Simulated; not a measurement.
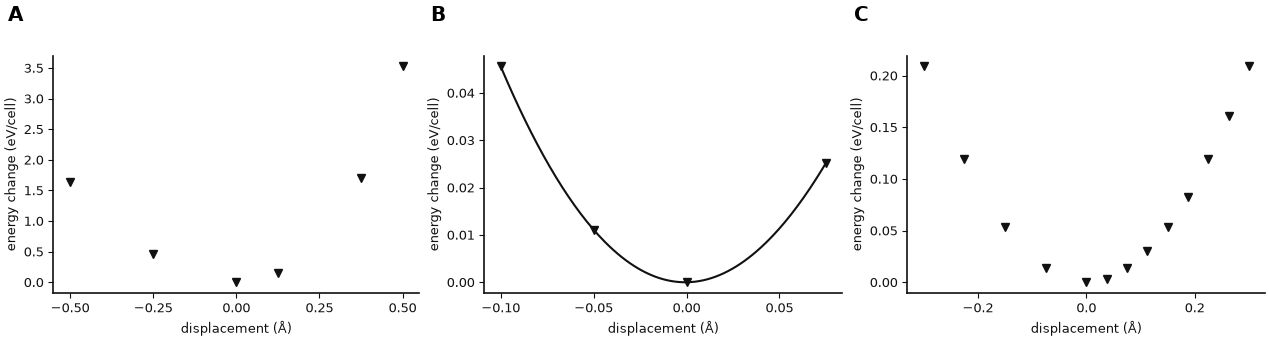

Each panel shows the energy change against displacement for one of these solids: AlGaN₂, P3m1 (No. 156), 10.9 Å³/atom, moved element Al, direction [0.57735, 0.57735, 0.57735]; TaN, Fm-3m (No. 225), 10.3 Å³/atom, moved element N, direction [0.0, 0.0, -1.0]; TiAl, P4/mmm (No. 123), 16.3 Å³/atom, moved element Ti, direction [-1.0, 0.0, 0.0].

Calculation: all atoms of one element of a crystal moved along a line, all else fixed, by plane-wave density functional theory with PAW datasets, free energies less that of the undisturbed cell, pressure positive in compression; scalar-relativistic. Level: r2SCAN, no spin polarisation.

Q: Which panel belongs to which solid?

A: A is AlGaN₂ (energy change from 0.00 eV/cell to 3.53 eV/cell); B is TaN (energy change from 0.0000 eV/cell to 0.0456 eV/cell); C is TiAl (energy change from 0.0000 eV/cell to 0.2089 eV/cell).

For AlGaN₂, limits of the calculation: reference crystal is not relaxed.

For TaN, limits of the calculation: reference crystal is not relaxed.

For TiAl, limits of the calculation: reference crystal is not relaxed.

Cost: 19 of the runs behind this (r2SCAN single point; inputs of 2 to 4 atoms) needed 13 s to 2 min of wall time each (median 98 s), on one thread of various Arm Neoverse and Intel Xeon processors. The hosts were shared, and the program was a development build.
